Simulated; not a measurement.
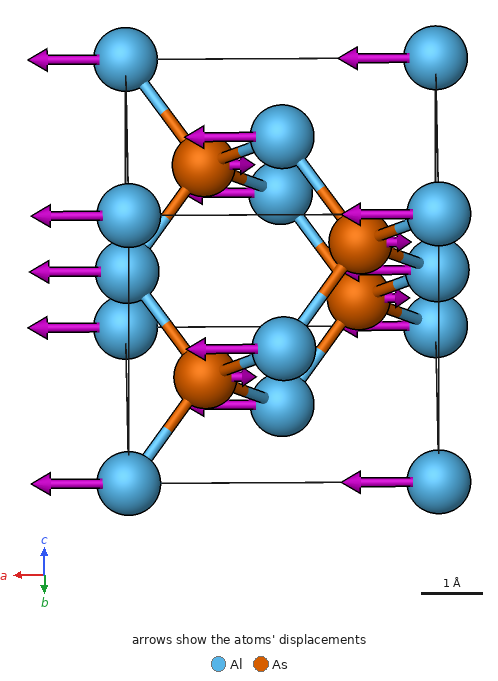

One vibrational mode of a crystal of AlAs relaxed at 50 GPa at the zone centre. The purple arrows are the displacements of the atoms (eigenvector over the root of the mass), of arbitrary overall length and sign. A ball-and-stick model of the conventional cell (4 times the calculation's cell), seen from a free direction. Lengths and directions refer to the drawn axes.

The calculation used DFT PBE, scalar-relativistic, plane waves, PAW.

Input file:
```yaml
crystal:
  lattice:
    - [0.0, 2.5438666731, 2.5438666731]
    - [2.5438666731, 0.0, 2.5438666731]
    - [2.5438666731, 2.5438666731, 0.0]
  atoms:
    - { symbol: Al, position: [0.0, 0.0, 0.0] }
    - { symbol: As, position: [0.75, 0.75, 0.75] }
basis:
  ecutwfc: 420
kpoints:
  mp_grid: { grid: [10, 10, 10] }
hamiltonian:
  xc: pbe
scf:
  occupations: { method: fixed }
output:
  eigenvalues: true
phonons:
  method: dfpt
  dielectric: true
  rigid_motions: translations
  eigenvectors: true
```

Command:
```bash
dft run input.yaml --threads 1 --pin off --max-ram 3072MiB --backend cpu --events-out ev --progress --plain --runs-dir out
```

Frequencies are those without the non-analytic (LO–TO) term.

**Give the symmetry, activity and frequency of this mode.**

This is the T₂ mode (triply degenerate; one member of the set is drawn) at 513 cm⁻¹, the only optical level, infrared- and Raman-active by symmetry. The Al sublattice moves against the As sublattice, along a; the kinetic energy is shared as Al 74 %, As 26 %. Its infrared intensity is 13 (D/Å)²/amu for the set. The value is the transverse one; the longitudinal partner lies at 544 cm⁻¹.

Time and hardware: the PBE phonon run behind this took 22 s (wall time) on one thread of AMD EPYC 9R45 (Zen 5), with a peak memory of 0.65 GiB. The host was shared, and the program was a development build.
